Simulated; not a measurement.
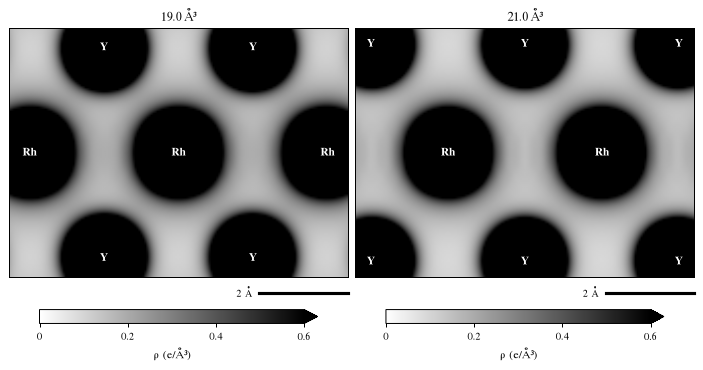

YRh. The valence charge density (pseudo) of cells scaled evenly to different volumes (given per atom above each panel), on the (110) plane of each (indices in the axes of the cell below), at one length scale and on one colour scale.

Computed without spin polarisation.

Theory: DFT, PBEsol, PAW with the program's default frozen-core files, scalar-relativistic.

In a PAW calculation such maps are meaningful between the atoms, not at the nuclei.

The largest cell:

```cif
data_structure
_symmetry_space_group_name_H-M 'P 1'
_symmetry_Int_Tables_number 1
_cell_length_a 3.4738
_cell_length_b 3.4738
_cell_length_c 3.4738
_cell_angle_alpha 90.000
_cell_angle_beta 90.000
_cell_angle_gamma 90.000
_cell_volume 41.92
loop_
_atom_site_label
_atom_site_type_symbol
_atom_site_fract_x
_atom_site_fract_y
_atom_site_fract_z
_atom_site_occupancy
Y1 Y 0.50000 0.50000 0.50000 1
Rh1 Rh 0.00000 0.00000 0.00000 1
```

| volume (Å³/atom) | Y–Rh contact in the plane (Å) | ρ at its midpoint (e/Å³) | pressure (GPa) | 
| --- | --- | --- | --- |
| 18.98 | 2.911 | 0.237 | 2.5 | 
| 20.56 | 2.989 | ? | ? | 
| 20.96 | 3.008 | 0.202 | −8.1 | 

Estimate the missing row, and compare with the calculation.

Answer. Over the known rows ln ρ falls by 1.65 per Å of Y–Rh distance (the line through the two), which gives 0.208 e/Å³ at 2.989 Å; the calculation gives 0.209 e/Å³. For the pressure, a straight line in volume between the neighbouring rows gives −6.0 GPa; the calculation gives −6.4, lower because pressure rises ever faster on compression.

Cost: 3 timed runs behind this (inputs of 2 atoms) took 3.8 to 4.1 s of wall time each, on one thread of Arm Neoverse V2. Launch command: `dft run input.yaml --threads 1 --pin off --max-ram 3072MiB --backend cpu --events-out ev --progress --plain --runs-dir out`. The hosts were shared, so the times are rough. The program was a development build.
